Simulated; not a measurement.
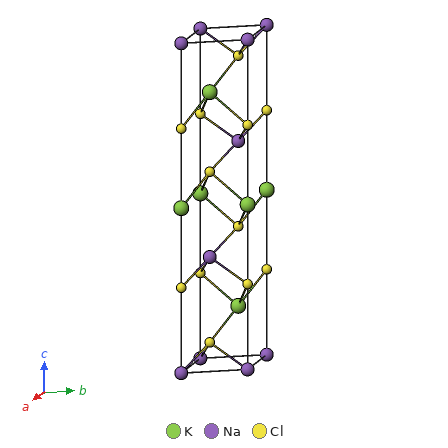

System: KNaCl₂, space group R-3m (No. 166). The picture shows the conventional cell.

Input file:
```
crystal:
  lattice:
    - [2.0863385079, 1.2045480991, 6.8916710708]
    - [-2.0863385079, 1.2045480991, 6.8916710708]
    - [0.0, -2.4090961983, 6.8916710708]
  atoms:
    - { symbol: K, position: [0.5, 0.5, 0.5] }
    - { symbol: Na, position: [0.0, 0.0, 0.0] }
    - { symbol: Cl, position: [0.7411973348, 0.7411973348, 0.7411973348] }
    - { symbol: Cl, position: [0.2588026652, 0.2588026652, 0.2588026652] }
kpoints:
  mp_grid: { grid: [6, 6, 6] }
hamiltonian:
  xc: pbesol
scf:
  occupations: { method: fixed }
phonons:
  method: dfpt
  dielectric: true
  qpoints: [[0, 0, 0]]
  rigid_motions: translations
```

Run as:
```bash
dft run input.yaml --threads 2 --pin off --max-ram 2211MiB --backend cpu --events-out ev --progress --plain --runs-dir out
```

Calculation: perturbation theory at the zone centre of a relaxed insulator, optical modes (intensities summed over a level), dielectric tensors and Born charges, a negative frequency is imaginary, spin-unpolarised plane waves. Level: PBEsol.

periodic directions 3; potentials PAW; wave cutoff 420 eV; k mesh 6×6×6.

What does the calculation give for the infrared spectrum of the zone-centre phonons?

The strongest infrared line is at 147.8 cm⁻¹, followed by 151.4 (48 % of it).

```tsv
frequency (cm⁻¹)	degeneracy	infrared ((debye/Å)²/amu)
111.2	2	0
113.8	2	0.02
147.8	2	7.18
151.4	1	3.47
161.4	1	0
184.8	1	0.129
```

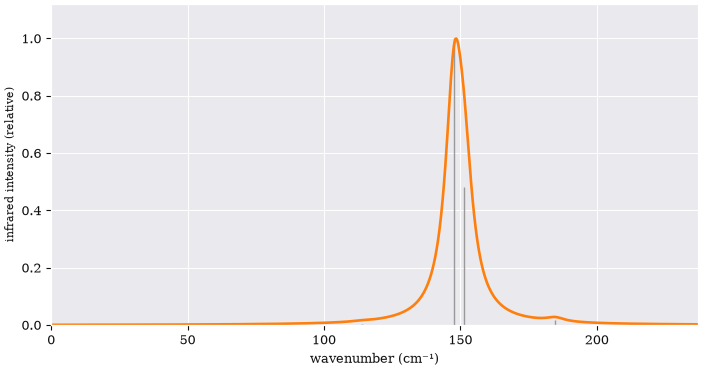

Lines are broadened by Lorentzians of 8 cm⁻¹ full width; the spectrum is scaled to its strongest line. These are zero-field (TO) frequencies; inactive modes don't show.

Time and hardware: the PBEsol phonon run behind this took 1.8 min (wall time) on 2 threads of Arm Neoverse V2, with a peak memory of 0.97 GiB. The host was shared, and the program was a development build.
